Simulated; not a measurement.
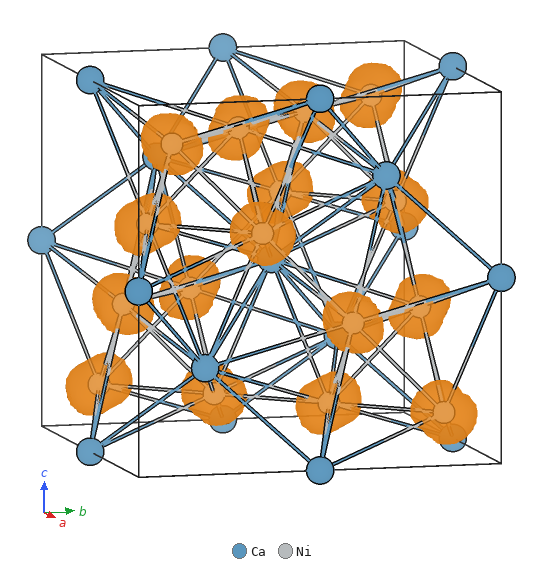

*CaNi$_{2}$. Density of the Kohn–Sham states from −0.25 to +0.25 eV about the Fermi level (the states at the Fermi level), scaled to one electron a cell: orange surface at 0.05 1/Å³, in the conventional cell seen slightly off an axis.*

Space group Fd-3m; the calculation finds a residual pressure of about 3 GPa at this fixed cell; spin-polarised. Net moment 0.3 μB in the 6-atom cell of the calculation; other magnetic orders weren't tried. The cell comes from a database of computed structures, not from a measurement.

Method: DFT PBE, scalar-relativistic, plane waves, PAW.

In a PAW calculation such maps are meaningful between the atoms, not at the nuclei.

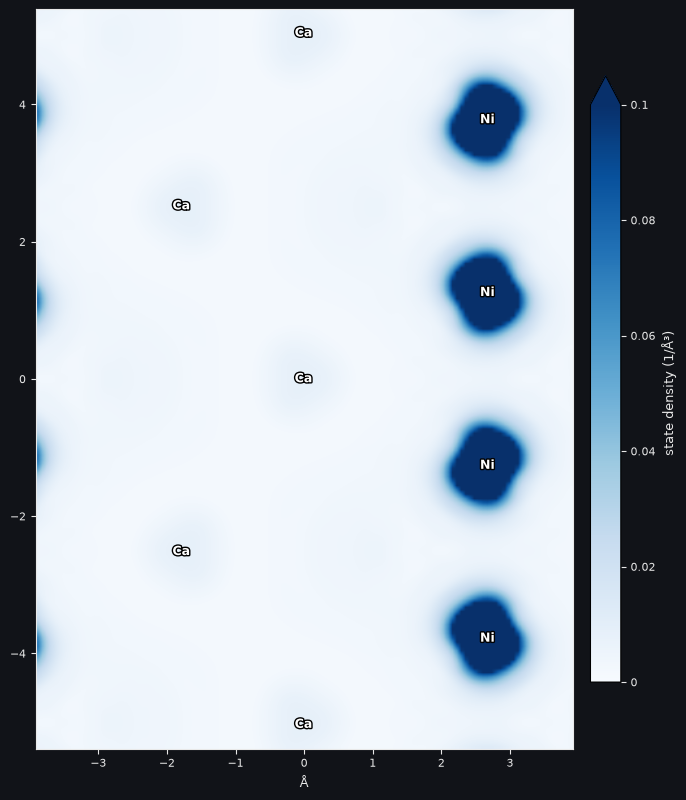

The same field as a map on the (110) plane of the conventional cell.

Describe these states.

Answer. Projected on a minimal set of atomic orbitals (Löwdin), they are Ni 3d (80 %) and Ca 4s (10 %).
- In space (atomic cells sized by Bader volumes) the density divides as Ni about 90 % and Ca about 10 %.
- Its net spin polarisation is −10 % (up less down).
- Little of the density lies between the atoms' surroundings.

Timing: of two timed runs behind this (inputs of 6 atoms), the shorter needed 22 s of wall time and the longer 57 s, on 2 threads of Arm Neoverse N1. Launch command: `dft run input.yaml --threads 2 --pin off --max-ram 4096MiB --backend cpu --events-out ev --progress --plain --runs-dir out`. The hosts were shared with other jobs. The program was a development build.
